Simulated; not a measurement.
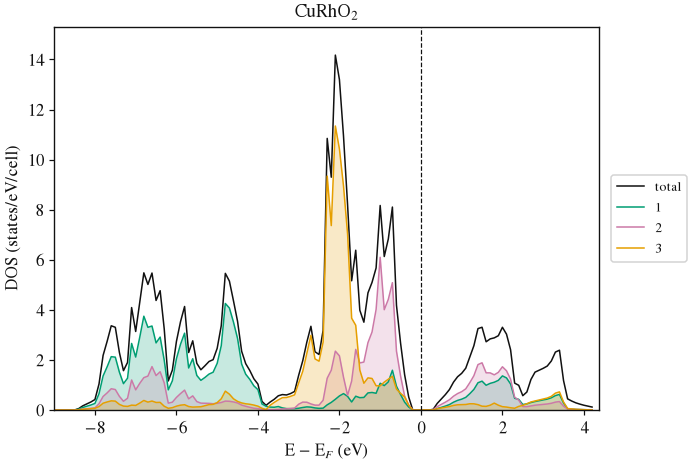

Density of states. Energies are counted from the Fermi level. The partial curves are projected on Löwdin-orthogonalised atomic shells.

System: CuRhO2, space group R-3m, 4 atoms in the cell.

Method: DFT PBEsol, scalar-relativistic, plane waves, PAW, no spin polarisation, 12×12×12 k mesh, 420 eV cutoff, Gaussian smearing of 0.02 eV.

Question: Assign each number in the legend. The candidates: Cu, O, Rh.

Answer: 1 is O; 2 is Rh; 3 is Cu.

Question: Is there a gap at the Fermi level, and how wide?

Answer: There is a gap; over the k points computed it is 0.59 eV.

The cell is at −8 GPa in this functional.

Timing: the PBEsol single point behind this (4 atoms in its input) took 61 s of wall time on one thread of Intel Xeon Platinum 8559C (Emerald Rapids). The host was shared, so the time is rough. The program was a development build.
